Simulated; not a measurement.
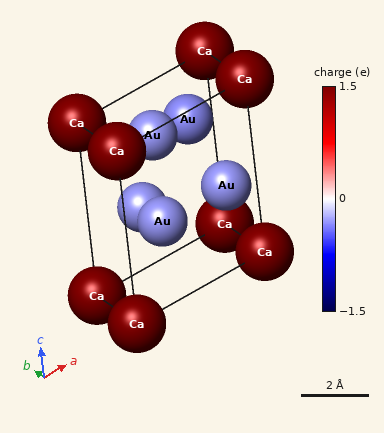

Spheres-only drawing of the structure, looking slightly off an axis. The lines enclose the simulation cell; boundary atoms appear with their images. The atoms of this CaAu5 cell are coloured by their Bader charge.

The numbers come from DFT PBEsol, scalar-relativistic, plane waves, PAW, using a cutoff energy of 420 eV, the zone sampled with 8×8×8 points, Gaussian smearing of 0.1 eV, no spin polarisation.

Which atoms are positive and which negative?

Most positive: Ca; most negative: Au. Charges: about Ca +1.5 e; Au -0.3 e.

Provenance: a structure as deposited in the Crystallography Open Database. Earlier steps of the study may have refined or changed the cell and positions. It was the input of a calculation with the program.

At this level of theory the cell isn't at rest (stretched, at -6 GPa), so its distances can differ from those at equilibrium, the more so the softer the solid.

Time and hardware: the PBEsol single point behind this (6 atoms in its input) needed 2.7 min on one thread of Arm Neoverse V1. Launch command: `dft run input.yaml --threads 1 --pin off --max-ram 2560MiB --backend cpu --events-out ev --progress --plain --runs-dir out`. The host was shared, and the program was a development build.
